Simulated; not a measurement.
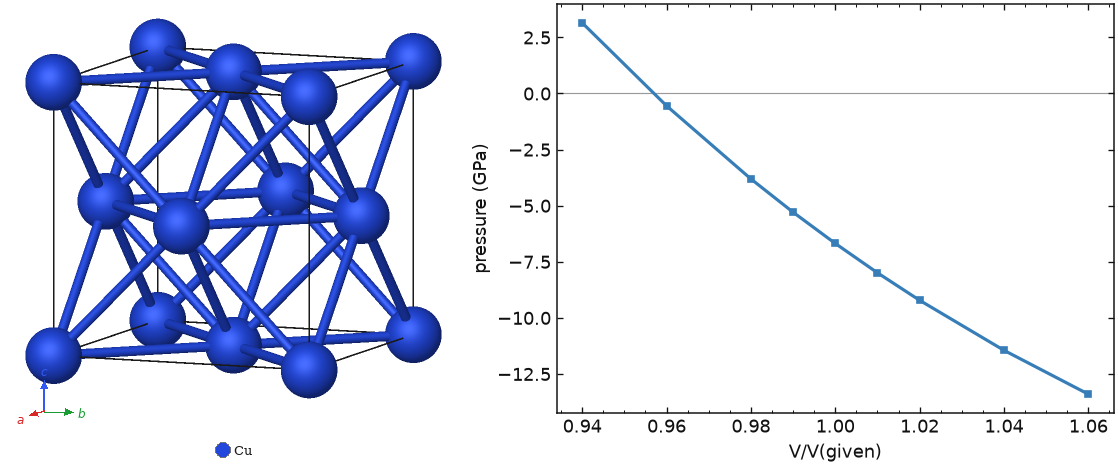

Plotted: pressure against V/V(given) for Cu, space group Fm-3m (No. 225). The conventional cell is drawn beside the plot.

Cell as given: a = 2.556 Å, b = 2.556 Å, c = 2.556 Å, α = 60.00°, β = 60.00°, γ = 60.00°; 1 atom.

Computed with an electronic-structure code: periodic Kohn-Sham DFT of a crystal at fixed atoms, scaled to the stated factor times the given cell; pressure positive in compression. Level: PBEsol.

```csv
setting,value
method,frozen-core PAW
relativity,scalar
k mesh,17×17×17
occupations,Fermi–Dirac
smearing width,0.03 eV
wave cutoff,420 eV
PAW set,soft_2
```

V(given) is 11.81 Å³/atom.

Q: Read off the course of the pressure.

A: It falls from 3.1 GPa at V/V(given) 0.94 to −13.4 GPa at 1.06, and changes sign near 0.96.

Q: What does the calculation give for the volume at zero pressure from a fit of the pressures?

A: 11.3 Å³/atom.

Caveats: PAW files made with PBE.

The computed values:

```csv
V/V(given),pressure (GPa)
0.94,3.1
0.96,-0.6
0.98,-3.8
0.99,-5.3
1.00,-6.7
1.01,-8.0
1.02,-9.2
1.04,-11.5
1.06,-13.4
```

Time and hardware: 9 timed runs behind this took 2.1 to 5.6 s of wall time each (median 2.4 s), on one thread of Arm Neoverse V2. Launch command: `dft run input.yaml --threads 1 --pin off --max-ram 3072MiB --backend cpu --events-out ev --progress --plain --runs-dir out`. The hosts were shared, and the program was a development build.
